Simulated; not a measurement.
**A series of single points on MgZnO2**

System: MgZnO2 (P3m1, 4 atoms in the cell).
Method: Kohn-Sham DFT of a periodic cell, PBE, built-in PAW, no spin polarisation.

The 5 runs differ only in the geometry, by an even scaling of the cell at fixed fractional positions. The structure derives from a Materials Project entry.

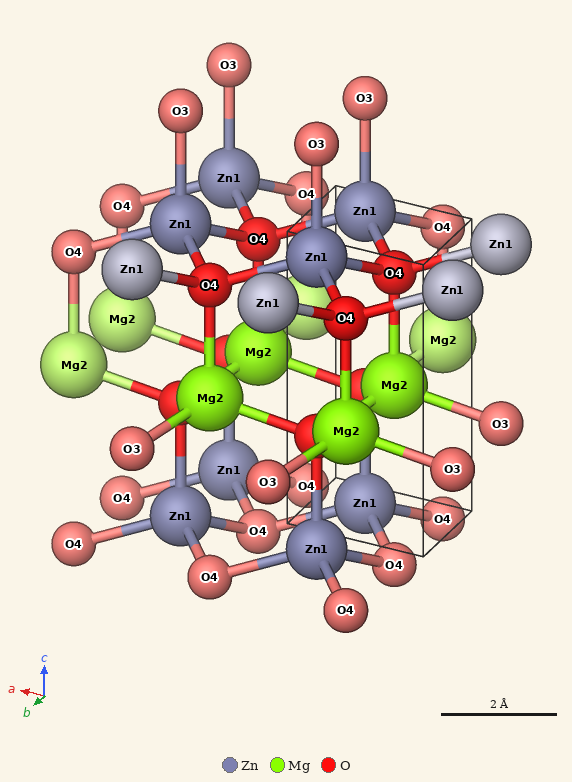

Figure 1. The structure of run 3 (ball-and-stick view of the cell of the calculation, repeated 2 × 2 × 1, seen at an oblique angle; neighbours outside the cell are drawn fainter; atoms are numbered from 1 in the order of the input).

### Input of run 3
```yaml
crystal:
  lattice:
    - [3.3275939115, 0.0, 0.0]
    - [-1.6637969557, 2.8817808608, 0.0]
    - [0.0, 0.0, 5.2435983564]
  atoms:
    - { symbol: Zn, position: [0.6666666667, 0.3333333333, 0.003184] }
    - { symbol: Mg, position: [0.3333333333, 0.6666666667, 0.49674] }
    - { symbol: O, position: [0.6666666667, 0.3333333333, 0.389344] }
    - { symbol: O, position: [0.3333333333, 0.6666666667, 0.882732] }
hamiltonian:
  xc: pbe
  pseudopotentials: { kind: paw }
kpoints:
  mp_grid: { grid: [9, 9, 5] }
scf:
  occupations: { method: fermi_dirac, width: 0.05 }
output:
  forces: true
  stress: true
  eigenvalues: true
```

Command:
```bash
dft run input.yaml --threads 2 --pin off --max-ram 5120MiB --backend cpu --events-out ev --progress --plain --runs-dir out
```

Lattice vectors (Å) and fractional positions of run 3:
```
   3.327594    0.000000    0.000000
  -1.663797    2.881781    0.000000
   0.000000    0.000000    5.243598
Zn  0.666667  0.333333  0.003184
Mg  0.333333  0.666667  0.496740
O   0.666667  0.333333  0.389344
O   0.333333  0.666667  0.882732
```

Run 2 differs from it as follows:
```diff
-    - [3.3275939115, 0.0, 0.0]
-    - [-1.6637969557, 2.8817808608, 0.0]
-    - [0.0, 0.0, 5.2435983564]
+    - [3.2835146298, 0.0, 0.0]
+    - [-1.6417573149, 2.8436070831, 0.0]
+    - [0.0, 0.0, 5.1741385439]
```

### Results, with one run withheld

```csv
run,volume per atom (Å³),"free energy per atom, from the lowest run given (meV)",pressure (GPa),gap on the mesh (eV)
1,11.831,3.01,4.62,1.82
2,12.078,?,?,?
3,12.571,0.00,−2.94,1.68
4,12.817,6.13,−4.98,1.63
5,13.064,15.22,−6.81,1.58
```

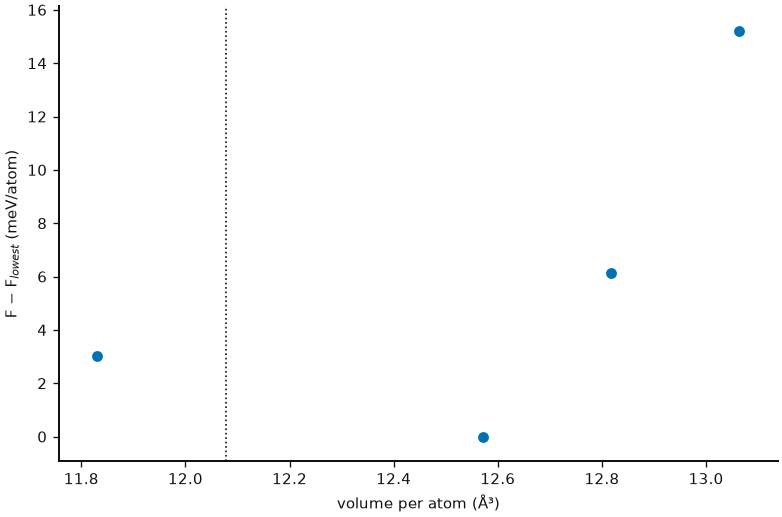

Figure 2. Free energy per atom of the runs given; the dotted line marks run 2.

Estimate the energy of run 2 from the others.

A quadratic polynomial in V^(−2/3) (the Birch–Murnaghan form), fitted to the 4 runs given, misses them by at most 0.02 meV per atom. With x = V^(−2/3) − 0.18511 Å⁻², it reads F = −0.2519 − 1778.1 x + 2.956e+05 x² (meV per atom). At run 2 it gives −1.92 meV per atom, and the run itself gives −1.96. The slope of the fit gives a pressure −dF/dV of 1.83 GPa there, and the run prints 1.83 GPa. The fit has its minimum at 12.256 Å³ per atom, where V d²F/dV² gives 122 GPa. Cell shape and fractional positions are held, so this is the stiffness under even scaling; the relaxed bulk modulus wasn't computed. The gap on the mesh goes, without turning, from 1.82 eV in run 1 to 1.58 eV in run 5; run 2 has 1.77 eV. These are gaps of this functional on this mesh, which can miss the band edges; they aren't the measured gap.

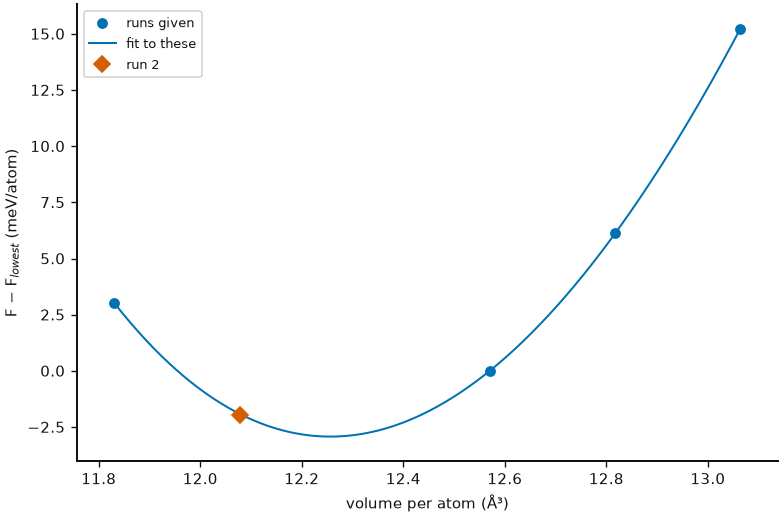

Figure 3. The fit and the withheld run.

### Output, shortened to warnings, some set-up lines, iterations and results (run 2)
```
Basis set: ecut = 420 eV, 965 PW (Γ), exchange–correlation on 48×48×72 points (8 copies of the dense FFT grid, shifted against one another)
Symmetry: 6 space group operations
k-points: 50 of 405 (time reversal used)
Initial density: superposition of atomic densities (neutral atoms: chi_scale 0, normalization atom), corrected by the library's trained network
[...]
SCF iter   1: F=—  HF=-6380.870218 eV  |F-HF|=—  |Δ(HF+E_count)|=         —  Δρ=1.20e-3  dr2=5.80e-4  ethr=1.77e-3  ⟨swp⟩=6.0  Hψ=5062  notcnv=0
SCF iter   2: F=—  HF=-6380.870077 eV  |F-HF|=—  |Δ(HF+E_count)|=   1.41e-4  Δρ=5.41e-4  dr2=7.14e-5  ethr=1.71e-6  ⟨swp⟩=2.0  Hψ=2251  notcnv=0
SCF iter   3: F=—  HF=-6380.870191 eV  |F-HF|=—  |Δ(HF+E_count)|=   1.14e-4  Δρ=2.86e-4  dr2=3.15e-5  ethr=2.10e-7  ⟨swp⟩=2.0  Hψ=1769  notcnv=0
SCF iter   4: F=—  HF=-6380.870222 eV  |F-HF|=—  |Δ(HF+E_count)|=   3.09e-5  Δρ=1.14e-4  dr2=3.67e-6  ethr=9.26e-8  ⟨swp⟩=2.0  Hψ=1900  notcnv=0
SCF iter   5: F=—  HF=-6380.870221 eV  |F-HF|=—  |Δ(HF+E_count)|=   7.75e-7  Δρ=4.24e-5  dr2=8.09e-7  ethr=1.08e-8  ⟨swp⟩=2.0  Hψ=1600  notcnv=0
SCF iter   6: F=—  HF=-6380.870221 eV  |F-HF|=—  |Δ(HF+E_count)|=   2.24e-7  Δρ=3.18e-5  dr2=4.33e-7  ethr=2.38e-9  ⟨swp⟩=2.0  Hψ=1900  notcnv=0
SCF iter   7: F=-6380.870221 eV  HF=-6380.870221 eV  |F-HF|=1.75e-8  |Δ(HF+E_count)|=   9.09e-8  Δρ=8.68e-6  dr2=3.20e-8  ethr=2.94e-10  ⟨swp⟩=3.0  Hψ=4456  notcnv=0
SCF 1 converged in 7 iterations: F = -6380.870221 eV  dr2 = 3.20e-8
SCF converged after 7 iterations
Free energy (F): -6380.870221 eV
Harris-Foulkes:  -6380.870221 eV  (|F-HF|=1.75e-8)
Internal energy: -6380.870221 eV  (E = F + TS)
E sigma→0 (E₀):  -6380.870221 eV
Fermi energy:    7.025681 eV
--- Per-component energies (eV) ---
  E_band       = -309.635362
  E_kinetic    = 559.475491
  E_local      = -3905.598584  (includes V_loc(G=0)·N_el)
  E_nonlocal   = 810.518004
  E_hartree    = 1503.194786
  E_xc         = -314.341837
  E_vxc        = -278.545973  (∫ρ·V_xc dr)
  E_paw        = -2440.087606  (= ΣΔE_a)
  E_vpaw       = -501.884757  (= ΣTr[D̂ρ^β])
  E_aug_tail   = 0.004583  (compensation charges beyond the density's cutoff)
  E_ewald      = -2594.035058
  E_smearing   = -0.000000  (= −TS)
  E_closure    = -0.000000  (closes the sum)
  Σ components = -6380.870221   (vs F -6380.870221, Δ=0.00e0)
--- Forces (eV/Å), atoms counted from 1 ---
  atom   1  Zn     0.00000000     0.00000000     0.02285121
  atom   2  Mg     0.00000000    -0.00000000    -0.00724677
  atom   3  O     -0.00000000     0.00000000     0.00295940
  atom   4  O     -0.00000000     0.00000000    -0.01856779
  max |Σ_I F_I| component: 3.94e-6 eV/Å
--- Stress (GPa, compression-positive) ---
        1.889781       0.000000      -0.000000
        0.000000       1.889781      -0.000000
       -0.000000      -0.000000       1.714003
  P = ⅓ Tr σ = 1.8312 GPa (18.312 kbar)
```

Cost: 5 timed runs behind this (PBE single point; inputs of 4 atoms) took 1.2 to 1.4 s of wall time each (median 1.4 s), on 2 threads of Intel Xeon 6975P-C (Granite Rapids). The hosts were shared with other jobs. The program was a development build.
